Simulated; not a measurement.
Start from this file.

```xyz
8
Lattice="2.4909 0.0000 0.0000 0.0000 5.7662 0.0000 0.0000 0.0000 4.2930" Properties=species:S:1:pos:R:3 pbc="T T T"
B     1.2454    0.0000    2.1480
N     1.2454    0.0000    0.7142
B     1.2454    2.8831    0.0014
N     1.2454    2.8831    2.8607
B     0.0000    0.0000    0.0014
N     0.0000    0.0000    2.8607
B     0.0000    2.8831    2.1480
N     0.0000    2.8831    0.7142
```

Q: Summarise the structure in words.

A: The structure is one of BN. Symmetry: Fmm2 (No. 42), face-centred orthorhombic lattice. Content of the cell: 4 B, 4 N (Z = 4). Each B has three N in a trigonal planar arrangement at 1.43 Å. The N atoms are each bonded to three B in a trigonal planar arrangement at 1.43 Å. The contacts within bonding distance build BN layers parallel to (010).

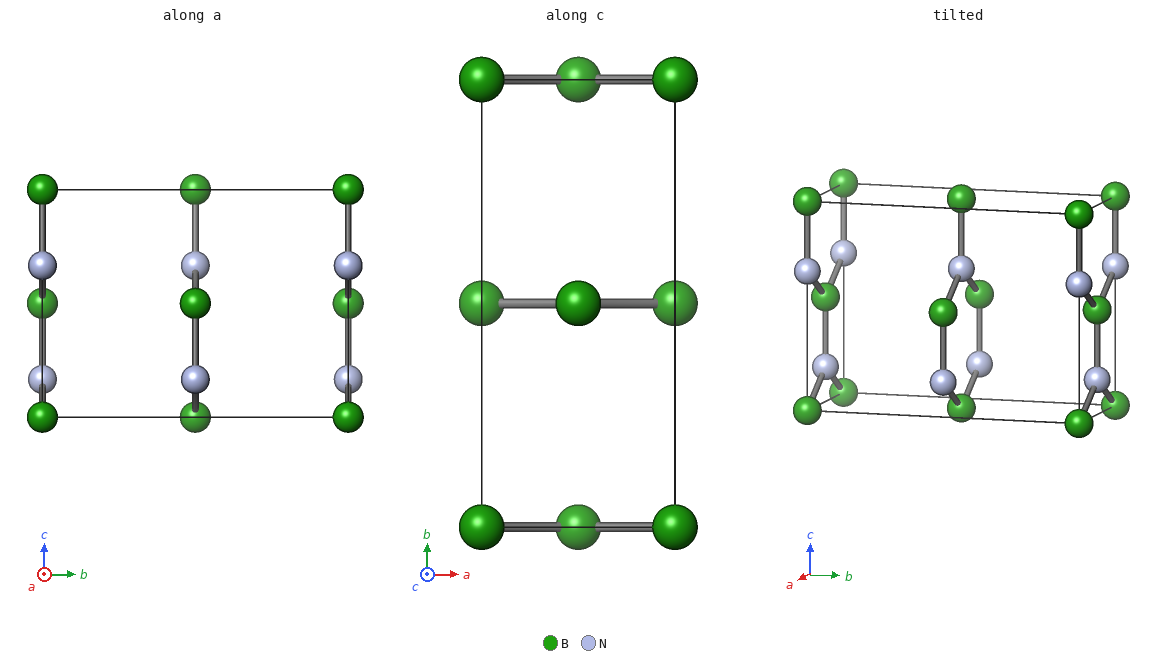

A ball-and-stick rendering, viewed along the a axis, along the c axis and slightly off an axis. One conventional unit cell is framed, with atoms on its boundary repeated.

The structure was taken from a structure listed in the Materials Project. Earlier steps of the study may have refined or changed the cell and positions. It was run through an electronic-structure code as a DFT input.

At this level of theory the cell isn't at rest (compressed, at 10 GPa), so its distances can differ from those at equilibrium, the more so the softer the solid.

The run behind this (2 atoms in its input, 2 SCF iterations) took 4.8 s (wall time) on one thread (processor not recorded). Launch command: `dft run input.yaml --threads 1 --pin off --max-ram 1331MiB --backend cpu --events-out ev --progress --plain --runs-dir out`. The program was a development build.
